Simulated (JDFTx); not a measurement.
## Band-structure run of TlCl

- system: TlCl (Pm-3m, 2 atoms in the cell)
- method: Kohn-Sham DFT of a periodic cell, LDA, PseudoDojo-SR-LDA-0.4.1-standard, no spin polarisation (JDFTx 1.7.0 (patched build))

The structure derives from an entry of the Crystallography Open Database.

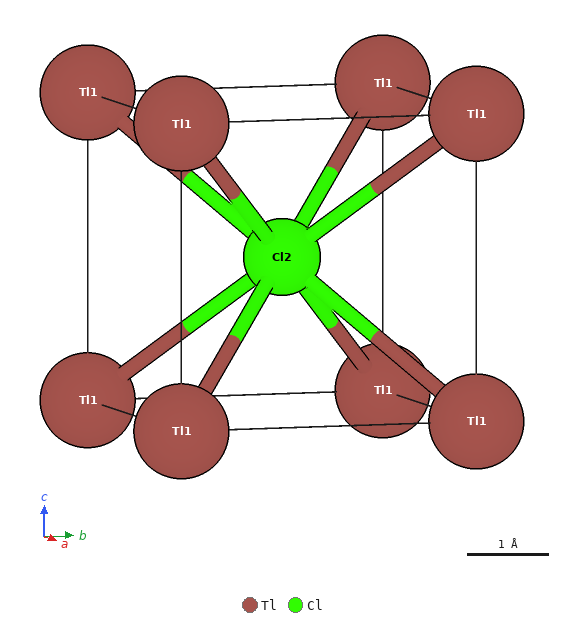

The structure (ball-and-stick view of the cell of the calculation, seen slightly off an axis; atoms are numbered from 1 in the order of the input). An atom can appear more than once, as a periodic image. Near neighbours in the periodic cell (some may lie outside the picture): Tl has 8 Cl at 3.32 Å; Cl has 8 Tl at 3.32 Å.

## Input
```
include TlCl.lattice
coords-type Lattice
include TlCl.ionpos

ion-species pseudo/Tl.upf
ion-species pseudo/Cl.upf
elec-cutoff 31 248
elec-ex-corr lda-PW
elec-smearing Fermi 0.0018374661
elec-n-bands 16
electronic-minimize nIterations 30 energyDiffThreshold 1e-06
davidson-band-ratio 1.3
forces-output-coords Cartesian
include path.kpoints
symmetries none
fix-electron-density run.$VAR

dump-name bands.$VAR
dump End Ecomponents EigStats BandEigs Kpoints Forces
```

## File TlCl.lattice
```
lattice \
    7.2452099618     0.0000000000     0.0000000000 \
    0.0000000000     7.2452099618     0.0000000000 \
    0.0000000000     0.0000000000     7.2452099618
```

## File TlCl.ionpos
```
ion Tl     0.0000000000     0.0000000000     0.0000000000 1
ion Cl     0.5000000000     0.5000000000     0.5000000000 1
```

## File path.kpoints
```
kpoint +0.0000000000 +0.0000000000 +0.0000000000 0.020000000000
kpoint +0.0000000000 +0.0833333333 +0.0000000000 0.020000000000
kpoint +0.0000000000 +0.1666666667 +0.0000000000 0.020000000000
kpoint +0.0000000000 +0.2500000000 +0.0000000000 0.020000000000
kpoint +0.0000000000 +0.3333333333 +0.0000000000 0.020000000000
kpoint +0.0000000000 +0.4166666667 +0.0000000000 0.020000000000
kpoint +0.0000000000 +0.5000000000 +0.0000000000 0.020000000000
kpoint +0.0833333333 +0.5000000000 +0.0000000000 0.020000000000
kpoint +0.1666666667 +0.5000000000 +0.0000000000 0.020000000000
kpoint +0.2500000000 +0.5000000000 +0.0000000000 0.020000000000
kpoint +0.3333333333 +0.5000000000 +0.0000000000 0.020000000000
kpoint +0.4166666667 +0.5000000000 +0.0000000000 0.020000000000
kpoint +0.5000000000 +0.5000000000 +0.0000000000 0.020000000000
kpoint +0.4444444444 +0.4444444444 +0.0000000000 0.020000000000
kpoint +0.3888888889 +0.3888888889 +0.0000000000 0.020000000000
kpoint +0.3333333333 +0.3333333333 +0.0000000000 0.020000000000
kpoint +0.2777777778 +0.2777777778 +0.0000000000 0.020000000000
kpoint +0.2222222222 +0.2222222222 +0.0000000000 0.020000000000
kpoint +0.1666666667 +0.1666666667 +0.0000000000 0.020000000000
kpoint +0.1111111111 +0.1111111111 +0.0000000000 0.020000000000
kpoint +0.0555555556 +0.0555555556 +0.0000000000 0.020000000000
kpoint +0.0000000000 +0.0000000000 +0.0000000000 0.020000000000
kpoint +0.0454545455 +0.0454545455 +0.0454545455 0.020000000000
kpoint +0.0909090909 +0.0909090909 +0.0909090909 0.020000000000
kpoint +0.1363636364 +0.1363636364 +0.1363636364 0.020000000000
kpoint +0.1818181818 +0.1818181818 +0.1818181818 0.020000000000
kpoint +0.2272727273 +0.2272727273 +0.2272727273 0.020000000000
kpoint +0.2727272727 +0.2727272727 +0.2727272727 0.020000000000
kpoint +0.3181818182 +0.3181818182 +0.3181818182 0.020000000000
kpoint +0.3636363636 +0.3636363636 +0.3636363636 0.020000000000
kpoint +0.4090909091 +0.4090909091 +0.4090909091 0.020000000000
kpoint +0.4545454545 +0.4545454545 +0.4545454545 0.020000000000
kpoint +0.5000000000 +0.5000000000 +0.5000000000 0.020000000000
kpoint +0.4500000000 +0.5000000000 +0.4500000000 0.020000000000
kpoint +0.4000000000 +0.5000000000 +0.4000000000 0.020000000000
kpoint +0.3500000000 +0.5000000000 +0.3500000000 0.020000000000
kpoint +0.3000000000 +0.5000000000 +0.3000000000 0.020000000000
kpoint +0.2500000000 +0.5000000000 +0.2500000000 0.020000000000
kpoint +0.2000000000 +0.5000000000 +0.2000000000 0.020000000000
kpoint +0.1500000000 +0.5000000000 +0.1500000000 0.020000000000
kpoint +0.1000000000 +0.5000000000 +0.1000000000 0.020000000000
kpoint +0.0500000000 +0.5000000000 +0.0500000000 0.020000000000
kpoint +0.0000000000 +0.5000000000 +0.0000000000 0.020000000000
kpoint +0.5000000000 +0.5000000000 +0.0000000000 0.020000000000
kpoint +0.5000000000 +0.5000000000 +0.0833333333 0.020000000000
kpoint +0.5000000000 +0.5000000000 +0.1666666667 0.020000000000
kpoint +0.5000000000 +0.5000000000 +0.2500000000 0.020000000000
kpoint +0.5000000000 +0.5000000000 +0.3333333333 0.020000000000
kpoint +0.5000000000 +0.5000000000 +0.4166666667 0.020000000000
kpoint +0.5000000000 +0.5000000000 +0.5000000000 0.020000000000
```

Run on 1 thread of Arm Neoverse V2, 128 GiB of memory available, shared host.

Command:
```bash
jdftx -c 1 -i bands.in -o bands.out
```

## What the program printed
```
*************** JDFTx 1.7.0 (patched build) ***************

Input parsed successfully to the following command list (including defaults):
[... the input with its defaults ...]

---------- Initializing the Grid ----------
R =
[      7.24521            0            0  ]
[            0      7.24521            0  ]
[            0            0      7.24521  ]
unit cell volume = 380.323
G =
[   0.867219          0          0  ]
[          0   0.867219          0  ]
[          0          0   0.867219  ]
Minimum fftbox size, Smin = [  52  52  52  ]
Chosen fftbox size, S = [  54  54  54  ]

---------- Initializing tighter grid for wavefunction operations ----------
R =
[      7.24521            0            0  ]
[            0      7.24521            0  ]
[            0            0      7.24521  ]
unit cell volume = 380.323
G =
[   0.867219          0          0  ]
[          0   0.867219          0  ]
[          0          0   0.867219  ]
Minimum fftbox size, Smin = [  40  40  40  ]
Chosen fftbox size, S = [  40  40  40  ]

---------- Exchange Correlation functional ----------
Initalized Slater LDA exchange.
Initalized Perdew-Wang LDA correlation.

---------- Setting up pseudopotentials ----------
Width of ionic core gaussian charges (only for fluid interactions / plotting) set to 0

Reading pseudopotential file 'pseudo/Tl.upf':
  'Tl' pseudopotential, 'SLA  PW   NOGX NOGC' functional
  Generated using ONCVPSP code by D. R. Hamann
  13 valence electrons, 3 orbitals, 6 projectors, 1001 radial grid points, with lMax = 2
    5D    l: 2   occupation: 10.0   eigenvalue: -0.574157
    6S    l: 0   occupation:  2.0   eigenvalue: -0.361232
    6P    l: 1   occupation:  1.0   eigenvalue: -0.094660
  Core radius for overlap checks: 2.47 bohrs.

Reading pseudopotential file 'pseudo/Cl.upf':
  'Cl' pseudopotential, 'SLA  PW   NOGX NOGC' functional
  Generated using ONCVPSP code by D. R. Hamann
  7 valence electrons, 2 orbitals, 6 projectors, 1001 radial grid points, with lMax = 2
    3S    l: 0   occupation:  2.0   eigenvalue: -0.760433
    3P    l: 1   occupation:  5.0   eigenvalue: -0.319777
  Core radius for overlap checks: 1.71 bohrs.

Initialized 2 species with 2 total atoms.

Folded 50 k-points by 1x1x1 to 50 k-points.

---------- Setting up k-points, bands, fillings ----------
No reducable k-points.
Computing the number of bands and number of electrons
Calculating initial fillings.
nElectrons:  20.000000   nBands: 16   nStates: 50

----- Setting up reduced wavefunction bases (one per k-point) -----
average nbasis = 3134.240 , ideal nbasis = 3135.375

---------- Setting up ewald sum ----------
Optimum gaussian width for ewald sums = 2.575072 bohr.
Real space sum over 1331 unit cells with max indices [  5  5  5  ]
Reciprocal space sum over 2197 terms with max indices [  6  6  6  ]

---------- Allocating electronic variables ----------
Reading n from file 'run.n' ... done
Initializing wave functions:  linear combination of atomic orbitals
Note: number of bands (16) exceeds available atomic orbitals (13)

----------- Band structure minimization -------------
Minimization will be done independently for each quantum number.

---- Minimization of quantum number:     0  [ +0.0000000 +0.0000000 +0.0000000 ]  0.040000000 ----
BandDavidson: Iter:   0  Eband: +0.129314689665120
BandDavidson: Iter:   1  Eband: +0.096992540054345  dEband: -3.232215e-02
BandDavidson: Iter:   2  Eband: +0.089102211925366  dEband: -7.890328e-03
BandDavidson: Iter:   3  Eband: +0.088540981758180  dEband: -5.612302e-04
[... 851 lines of inner loops ...]
BandDavidson: Iter:   7  Eband: +0.082414519961205  dEband: -1.876319e-06
BandDavidson: Iter:   8  Eband: +0.082413718036867  dEband: -8.019243e-07
BandDavidson: Converged (dEband<1.000000e-06)
	FillingsUpdate:  mu: +0.220683592  nElectrons: 20.000000

Dumping 'bands.eigStats' ...
	eMin: -0.316458 at state 21 ( [ +0.000000 +0.000000 +0.000000 ] spin 0 )
	HOMO: +0.186213 at state 6 ( [ +0.000000 +0.500000 +0.000000 ] spin 0 )
	mu  : +0.220684
	LUMO: +0.254953 at state 6 ( [ +0.000000 +0.500000 +0.000000 ] spin 0 )
	eMax: +0.688449 at state 6 ( [ +0.000000 +0.500000 +0.000000 ] spin 0 )
	HOMO-LUMO gap: +0.068740
	Optical gap  : +0.068740 at state 6 ( [ +0.000000 +0.500000 +0.000000 ] spin 0 )
Done!
```

## Summary

```json
{"quantity": "outcome", "value": "converged"}
{"quantity": "space group (tolerance 0.01 Å)", "value": "Pm-3m (221)"}
{"quantity": "electrons treated", "value": "20"}
{"quantity": "gap on the band path", "value": "1.87 eV"}
{"quantity": "wall time", "value": "29 s"}
{"quantity": "peak memory", "value": "0.09 GiB"}
```

Spin–orbit coupling is left out, which matters for Tl.
